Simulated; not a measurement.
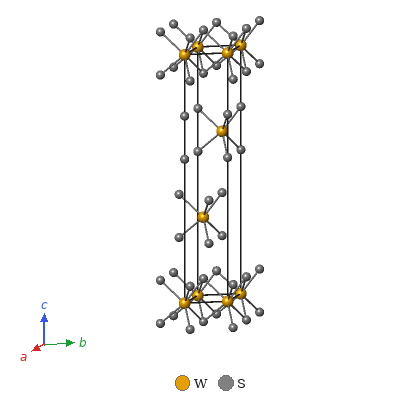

WS₂, space group R3m (No. 160), a = 3.157 Å, b = 3.157 Å, c = 18.117 Å, α = 90.00°, β = 90.00°, γ = 120.00°. Source: the geometry relaxed with DFT PBE+D3(BJ), scalar-relativistic, plane waves, PAW. Forms under 0.4 % of the area are left out. Forms are taken in the Laue class: a face and its opposite count as one form.

> Estimate the growth shape by the BFDH rule (face distance proportional to 1/d, absences counted).

The forms computed, by share of the surface:

```
 form  faces  d (Å)  share of area (%)
{003}      2  6.039               49.6
{101}      6  2.703               34.0
{012}      6  2.617               16.4
```

The crystal is plate-like. Widths along a, b and c stand as 1.00 : 1.00 : 0.38.

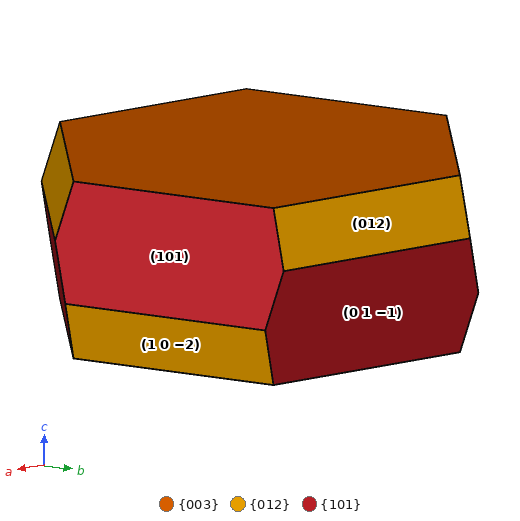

The computed shape, faces indexed. The rule is geometric and ignores bonding and growth conditions.

A run of the PBE+D3(BJ) cell relaxation behind this (3 atoms in its input) took 29 s on one thread of AMD EPYC 9R45 (Zen 5). The host was shared, so the time is rough. The program was a development build.
